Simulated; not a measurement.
# Ta2O5: what the fields show

Input file:

```
crystal:
  lattice:
    - [3.8393802524, 0.0, -0.0273890958]
    - [0.0, 3.8598246035, 0.0]
    - [-1.8645332177, 0.0, 6.5173206286]
  atoms:
    - { symbol: Ta, position: [0.646365686, 0.0388618695, 0.7921547345] }
    - { symbol: Ta, position: [0.353634314, -0.0388618695, 0.2078452655] }
    - { symbol: O, position: [0.650545214, 0.5103975519, 0.7990690524] }
    - { symbol: O, position: [0.349454786, 0.4896024481, 0.2009309476] }
    - { symbol: O, position: [0.1855020193, 0.0013695938, 0.8702948231] }
    - { symbol: O, position: [0.8144979807, -0.0013695938, 0.1297051769] }
    - { symbol: O, position: [0.5, 0.0, 0.5] }
basis:
  ecutwfc: 420
kpoints:
  mp_grid: { grid: [8, 8, 4] }
hamiltonian:
  xc: pbesol
scf:
  occupations: { method: gaussian, width: 0.05 }
output:
  forces: true
  stress: true
  eigenvalues: true
  write_density: true
  write_potential: true
  elf: true
  volumetric_format: npy
```

Command:

```sh
dft run input.yaml --threads 2 --pin off --max-ram 5120MiB --backend cpu --events-out ev --progress --plain --runs-dir out
```

Below, planes, directions and counts refer to the standardised cell (a = 13.01 Å, b = 3.84 Å, c = 3.86 Å, α = 90.00°, β = 90.00°, γ = 89.92°).

Space group P-1; a cell that goes back to a database of computed crystals (as listed there, or changed since), not necessarily the ambient phase; not relaxed (largest force 0.6 eV/Å).

Theory: DFT PBEsol, scalar-relativistic, plane waves, PAW.

Core electrons are frozen (PAW), and the valence fields are smoothed inside the atomic spheres.

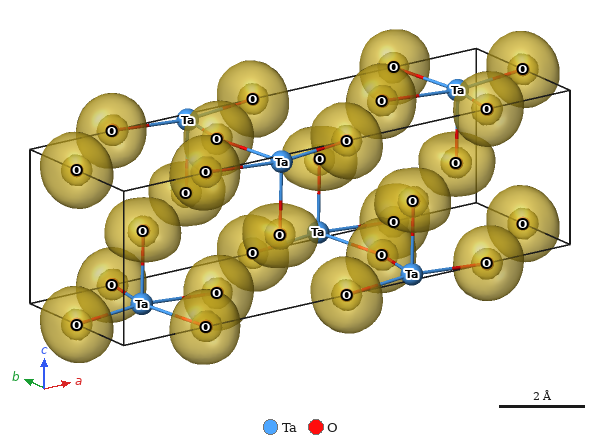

Figure 1. Isosurface of the electron localisation function at 0.7 (yellow), seen at an oblique angle. Core shells and regions of very low density are left out. Sticks mark near contacts.

**What do the ELF domains correspond to?**

The surface consists of ten regions wrapped around O (the valence shell of each), counted in one cell of 14 atoms. Regions shared between cells count once.


Ta–O (1.82 Å): the ELF peaks at about 0.80 in the valence shell of O, 0.5 Å from its nucleus, and drops to about 0.25 between the two atoms; no shared electron pair shows on this line. Ta–O (1.91 Å): the ELF peaks at about 0.80 in the valence shell of O, 0.5 Å from its nucleus, and drops to about 0.25 between the two atoms: no localised pair shows between them.

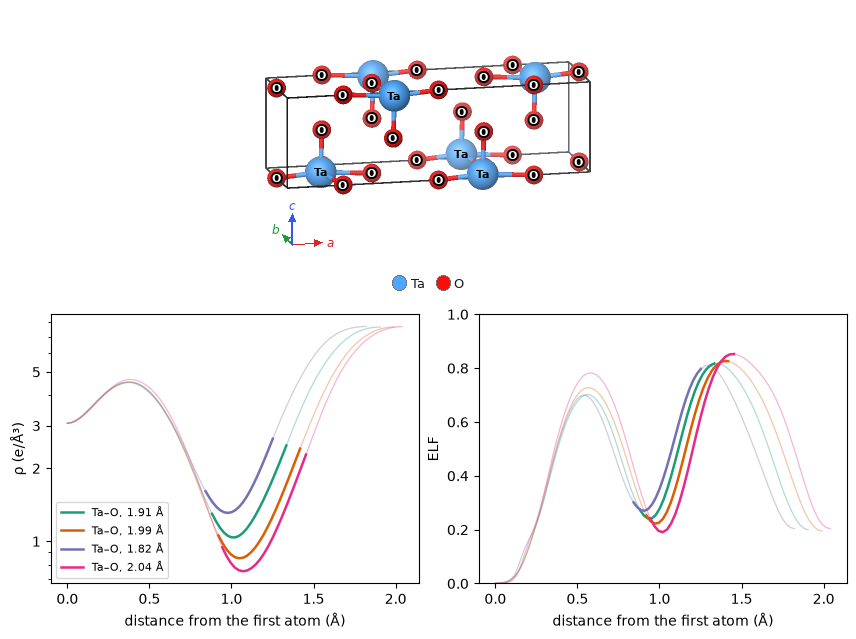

Figure 2. Valence pseudo-density and ELF along straight lines between neighbouring atoms. Thin, pale parts lie inside the atomic spheres. The structure is drawn too.

**Compare the contacts.**

Ta–O (1.91 Å): ρ is about 1.1 e/Å³ halfway; the ELF peaks at about 0.80 in the valence shell of O, 0.5 Å from its nucleus, and drops to about 0.25 between the two atoms: no shared electron pair shows on this line.
Ta–O (1.99 Å): ρ at the midpoint is about 0.88 e/Å³; the ELF peaks at about 0.85 in the valence shell of O, 0.6 Å from its nucleus, and drops to about 0.20 between the two atoms; no shared electron pair shows on this line.
Ta–O (1.82 Å): ρ at the midpoint is about 1.4 e/Å³; the ELF peaks at about 0.80 in the valence shell of O, 0.5 Å from its nucleus, and drops to about 0.25 between the two atoms; no shared electron pair shows on this line.
Ta–O (2.04 Å): ρ is about 0.78 e/Å³ halfway; the ELF peaks at about 0.85 in the valence shell of O, 0.6 Å from its nucleus, and drops to about 0.20 between the two atoms; no localised pair shows between them.

**Does the calculation give a band gap?**

It is gapped, with a Kohn–Sham gap of 2.5 eV at the computed k-points (the band edges may lie off the mesh, which would make the gap smaller).

The PBEsol single point behind this (7 atoms in its input) took 5.3 s (wall time) on 2 threads of AMD EPYC 9R45 (Zen 5), with a peak memory of 0.65 GiB. The host was shared, so the time is rough. The program was a development build.
